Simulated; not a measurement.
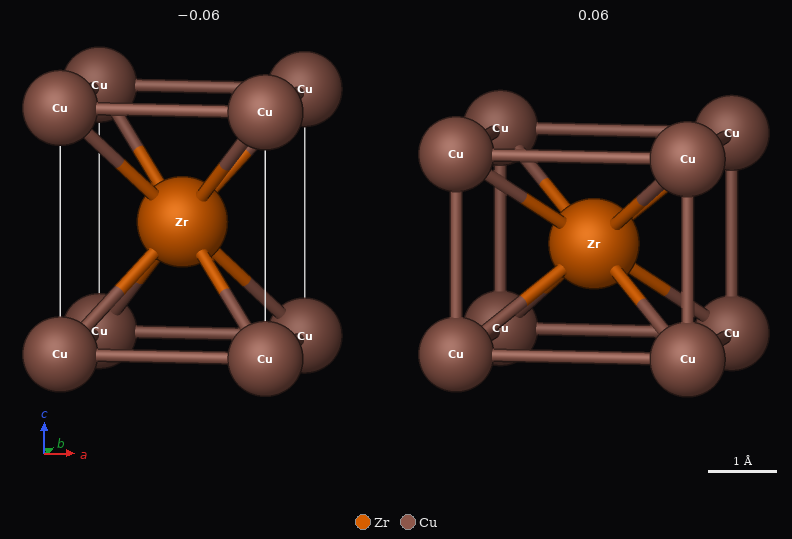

Crystalline ZrCu (set up in Pm-3m), under biaxial strain in the a–b plane (c relaxed, atoms fixed by symmetry), with energies (extrapolated to zero smearing) counted from the relaxed crystal, which is the row at zero. The picture shows the first and the last member. Style: ball-and-stick. Shown: the cell of the calculation, slightly off an axis.

Computed with an electronic-structure code: DFT PBE, scalar-relativistic, plane waves, PAW. Set-up: plane-wave cutoff 420 eV; k-point mesh 14 × 14 × 14; occupations gaussian; smearing width 0.1 eV; no spin polarisation; force threshold 0.008 eV/Å.

```json
{"strain": "−0.06", "energy (meV/atom)": "22.53", "a (Å)": "3.075", "c (Å)": "3.653"}
{"strain": "−0.04", "energy (meV/atom)": "13.68", "a (Å)": "3.140", "c (Å)": "3.491"}
{"strain": "−0.02", "energy (meV/atom)": "4.01", "a (Å)": "3.205", "c (Å)": "3.377"}
{"strain": "0.0", "energy (meV/atom)": "0.00", "a (Å)": "3.271", "c (Å)": "3.271"}
{"strain": "0.02", "energy (meV/atom)": "4.13", "a (Å)": "3.336", "c (Å)": "3.169"}
{"strain": "0.04", "energy (meV/atom)": "?", "a (Å)": "?", "c (Å)": "?"}
{"strain": "0.06", "energy (meV/atom)": "21.16", "a (Å)": "3.467", "c (Å)": "2.967"}
```

Estimate the missing row from the others, and compare with the calculation.

Answer. A parabola through three neighbouring rows (0.0, 0.02, 0.06) gives, with Lagrange weights, (−0.3333)(0.00) + (1.0000)(4.13) + (0.3333)(21.16) = 11.18 meV/atom. The calculation gives 10.93 meV/atom (a = 3.402 Å, c = 3.057 Å). The estimate is 0.25 meV/atom too high. From the first member to the last: Cu–Cu 3.653 → 2.967 Å, Zr–Zr 3.653 → 2.967 Å, Cu–Cu 3.075 → 3.467 Å.

The whole series:

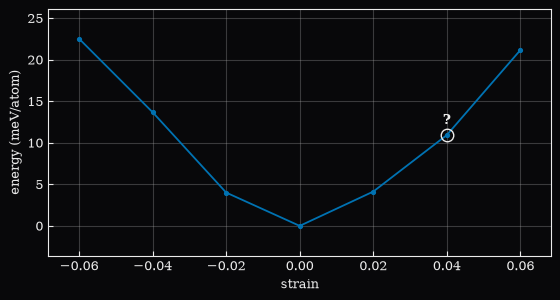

Wall-clock times with 2 atoms in the input, where recorded: PBE single point, 5.2 s; PBE cell relaxation (6 runs), 37 to 67 s each. They ran on one thread (processor not recorded). The times give a sense of scale, and aren't a controlled comparison. The program was a development build.
